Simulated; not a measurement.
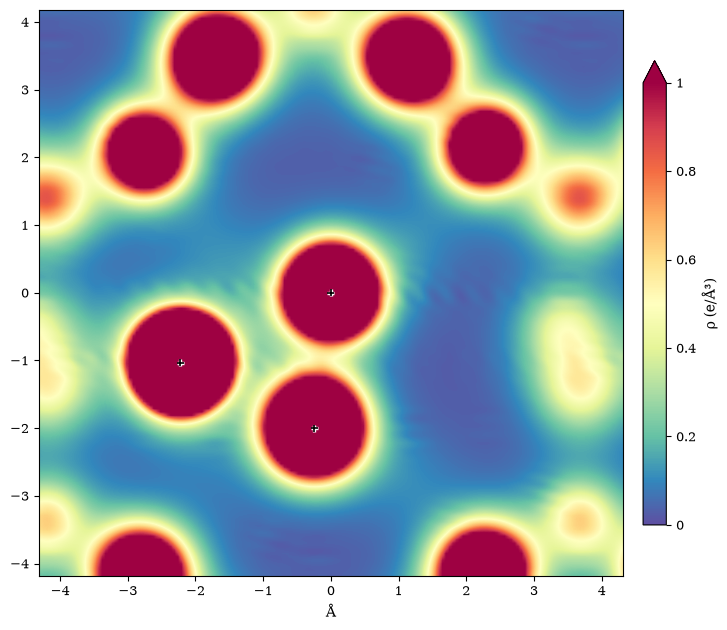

The valence charge density (pseudo) on a plane through atoms (crosses mark nuclei in the plane).

The calculation used an electronic-structure code, DFT PBE, scalar-relativistic, plane waves, PAW.

Candidates:
A. Zn₁₆CuO₁₆ (cell with a defect), a = 7.93 Å, b = 7.93 Å, c = 8.63 Å, α = 117.36°, β = 117.36°, γ = 90.00°. Spin-polarised.
B. Pt₁₂CO₂ (slab), a = 5.61 Å, b = 5.61 Å, c = 23.86 Å, α = 90.00°, β = 90.00°, γ = 120.00°. 
C. Pt (slab), a = 5.61 Å, b = 5.61 Å, c = 20.58 Å, α = 90.00°, β = 90.00°, γ = 120.00°. 

> Which candidate gave the map?

Candidate A: Zn₁₆CuO₁₆ on the (011̄) plane of the calculation cell, which holds Zn, O and Cu. Cu–O (2.20 Å): the density is about 0.37 e/Å³ at the midpoint. Zn–O (2.02 Å): ρ at the midpoint is about 0.55 e/Å³.

Wall times: PBE single point (15 atoms), 15 s; PBE relaxation (2 runs, 12 to 33 atoms), 22 to 55 s each. They ran on 4 threads of Intel Xeon 6975P-C (Granite Rapids). This isn't a like-for-like benchmark. The hosts were shared, and the program was a development build.
